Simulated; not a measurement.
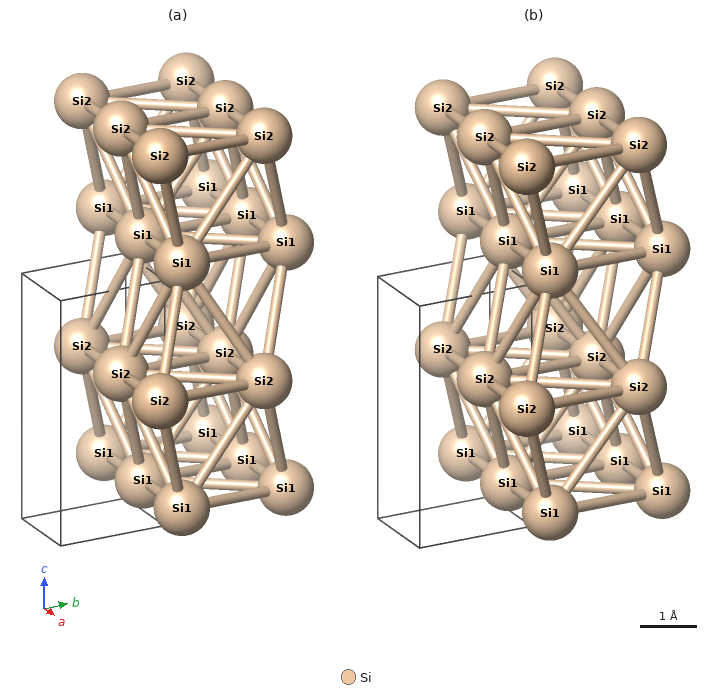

Left: a symmetric starting cell of Si. Right: the same structure after one change, at the same scale. The picture is a ball-and-stick view of the cell of the calculation, repeated 3 × 2 × 2 with one cell outlined, seen slightly off an axis.

Theory: DFT PBE, scalar-relativistic, plane waves, PAW. Set-up: plane-wave cutoff 420 eV; k-point mesh 15 × 15 × 8; occupations gaussian; smearing width 0.1 eV; no spin polarisation.

> What was changed?

The cell is strained by −1.3 % along c and +7.7 % across it (volume +14.4 %), the atoms keeping their fractional coordinates. No relaxation follows. The starting cell wasn't computed here and needn't be at equilibrium, so the pressure needn't be due to the change alone.

> How do the computed properties respond?

Near-neighbour distances before and after: Si–Si 2.666 → 2.870 Å, Si–Si 2.729 → 2.773 Å. The space group stays P6_3/mmc (No. 194). The pressure is −6.8 GPa (not all of it need come from the change, since the unchanged cell can be under pressure at this level too). The principal stresses (compression positive) are −7.7 GPa along c and −6.3 GPa across it. All forces vanish by symmetry.

Run time: the PBE single point behind this (2 atoms in its input) took 4.9 s of wall time on one thread (processor not recorded). The command was `dft run input.yaml --threads 1 --pin off --max-ram 1331MiB --backend cpu --events-out ev --progress --plain --runs-dir out`. The program was a development build.
